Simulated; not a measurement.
AlAs: several calculations on one system

### Vibrations

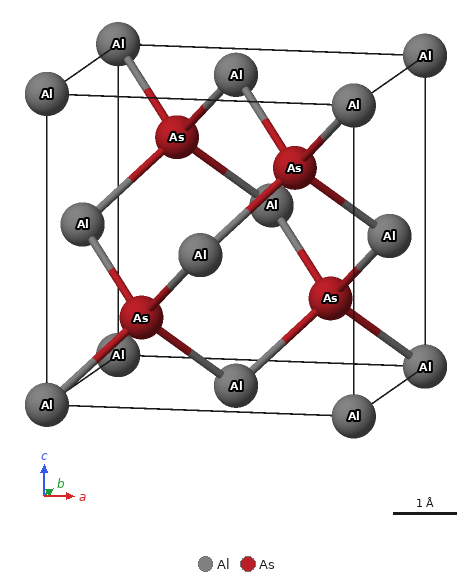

Normal modes of solid AlAs relaxed at 50 GPa, space group F-43m (No. 216), at the zone centre. A ball-and-stick model of the conventional cell (4 times the calculation's cell), seen slightly off an axis. Lengths and directions refer to the drawn axes.

Method: DFT LDA, scalar-relativistic, plane waves, PAW. Settings: plane-wave cutoff 420 eV; k-point mesh 12 × 12 × 12; occupations fixed; target pressure 50 GPa; no spin polarisation.

Frequencies are those without the non-analytic (LO–TO) term.

**List the optical modes.**

The calculation's cell holds 2 atoms, so there are 3 optical modes, in 1 level. The optical modes span T₂. No level is unstable.

| level | symmetry | frequency (cm⁻¹) | activity |
| --- | --- | --- | --- |
| 1 | T₂ | 521 | infrared- and Raman-active |

The modes drawn as arrows (one member of each degenerate set):

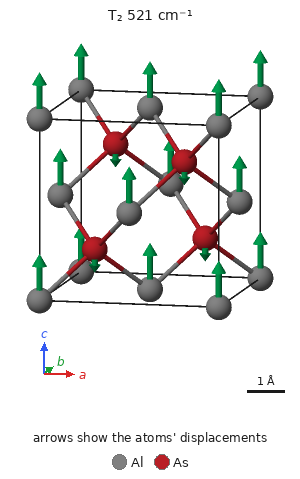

### One mode

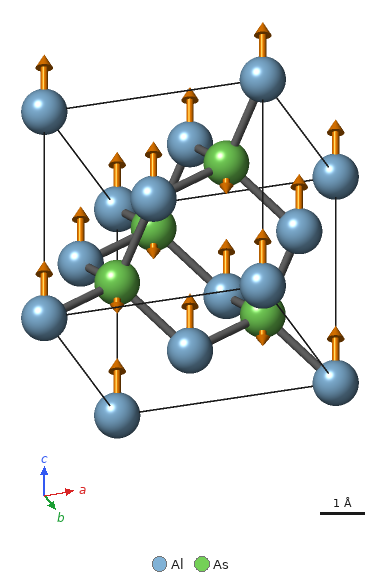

One vibrational mode of crystalline AlAs relaxed at 20 GPa at the zone centre. The orange arrows give the relative displacements of the atoms. Style: ball-and-stick. Shown: the conventional cell (4 times the calculation's cell), from a free direction. Lengths and directions refer to the drawn axes.

Level of theory: DFT PBEsol, scalar-relativistic, plane waves, PAW.

Input
```yaml
crystal:
  lattice:
    - [0.0, 2.6655877278, 2.6655877278]
    - [2.6655877278, 0.0, 2.6655877278]
    - [2.6655877278, 2.6655877278, 0.0]
  atoms:
    - { symbol: Al, position: [0.0, 0.0, 0.0] }
    - { symbol: As, position: [0.75, 0.75, 0.75] }
basis:
  ecutwfc: 420
kpoints:
  mp_grid: { grid: [10, 10, 10] }
hamiltonian:
  xc: pbesol
scf:
  occupations: { method: fixed }
output:
  eigenvalues: true
phonons:
  method: dfpt
  dielectric: true
  rigid_motions: translations
  eigenvectors: true
```

Command:
```bash
dft run input.yaml --threads 1 --pin off --max-ram 1228MiB --backend cpu --events-out ev --progress --plain --runs-dir out
```

Frequencies are those without the non-analytic (LO–TO) term.

**Give the symmetry, activity and frequency of this mode.**

This is the T₂ mode (triply degenerate; one member of the set is drawn) at 437 cm⁻¹, the only optical level, infrared- and Raman-active by symmetry. The Al sublattice moves against the As sublattice, along c; the kinetic energy is shared as Al 74 %, As 26 %. Its infrared intensity is 14 (D/Å)²/amu for the set. The value is the transverse one; the longitudinal partner lies at 470 cm⁻¹.

### Softest mode

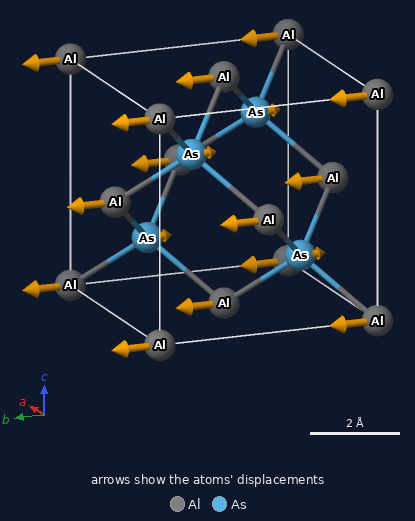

The lowest optical mode of crystalline AlAs relaxed at 25 GPa, space group F-43m (No. 216), at the zone centre. The orange arrows give the relative displacements of the atoms. The picture is a ball-and-stick view of the conventional cell (4 times the calculation's cell), seen from a free direction. Lengths and directions refer to the drawn axes.

Level of theory: DFT PBE, scalar-relativistic, plane waves, PAW.

Input
```yaml
crystal:
  lattice:
    - [0.0, 2.6532495121, 2.6532495121]
    - [2.6532495121, 0.0, 2.6532495121]
    - [2.6532495121, 2.6532495121, 0.0]
  atoms:
    - { symbol: Al, position: [0.0, 0.0, 0.0] }
    - { symbol: As, position: [0.75, 0.75, 0.75] }
basis:
  ecutwfc: 420
kpoints:
  mp_grid: { grid: [10, 10, 10] }
hamiltonian:
  xc: pbe
scf:
  occupations: { method: fixed }
output:
  eigenvalues: true
phonons:
  method: dfpt
  dielectric: true
  rigid_motions: translations
  eigenvectors: true
```

Run as
```bash
dft run input.yaml --threads 1 --pin off --max-ram 1228MiB --backend cpu --events-out ev --progress --plain --runs-dir out
```

Frequencies are those without the non-analytic (LO–TO) term.

Is the structure stable against all modes at this point?

Answer. Yes: this softest mode has a real frequency, and so have all others here. That speaks for this wave vector alone: the rest of the zone wasn't checked in this run. This is the T₂ mode (triply degenerate; one member of the set is drawn) at 447 cm⁻¹, the only optical level, infrared- and Raman-active by symmetry. The Al sublattice moves against the As sublattice, along b; the kinetic energy is shared as Al 74 %, As 26 %. Its infrared intensity is 14 (D/Å)²/amu for the set. The value is the transverse one; the longitudinal partner lies at 480 cm⁻¹.

Wall-clock times: PBEsol phonon run, 2.2 min; PBE phonon run, 2.3 min; LDA phonon run, 2.9 min. They ran on one thread of Arm Neoverse N1. The times give a sense of scale, and aren't a controlled comparison. The hosts were shared, so the times are rough. The program was a development build.
